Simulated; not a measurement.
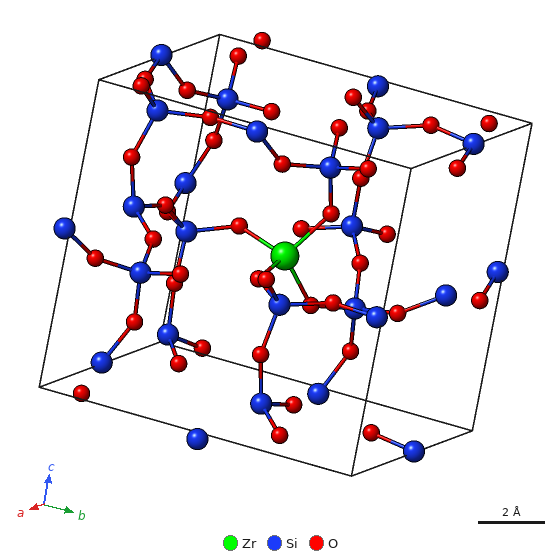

Structure drawing (ball-and-stick), viewed slightly off an axis. The supercell is drawn as a box. The host is SiO2, in a cell of 48 sites, and the cell is neutral.

What imperfection does the supercell contain?

Zirconium on a silicon site (a substitutional impurity). It is bonded to four O in a tetrahedral arrangement at about 1.9 Å.

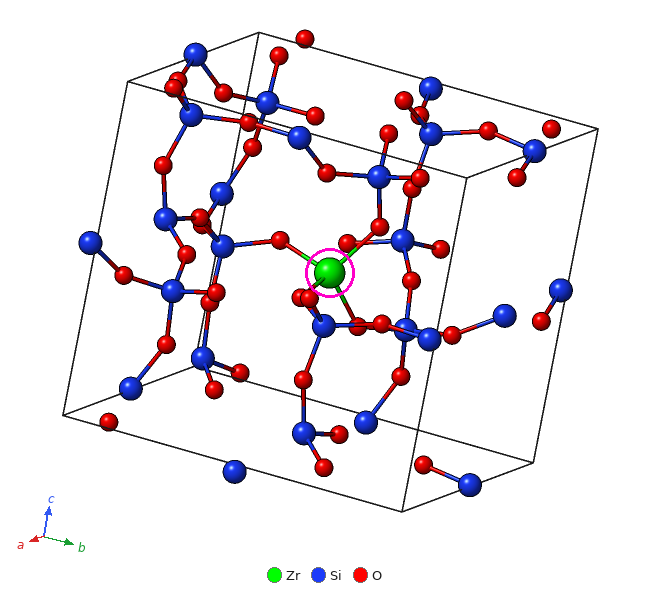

The same cell with a ring at the defect's site.

The atoms were relaxed in the host's cell with DFT PBE, scalar-relativistic, plane waves, PAW.

Run time: the PBE relaxation behind this (48 atoms in its input) took 3.5 min (wall time) on 4 threads of Arm Neoverse V1, with a peak memory of 2.1 GiB. The machine was shared, and the program was a development build.
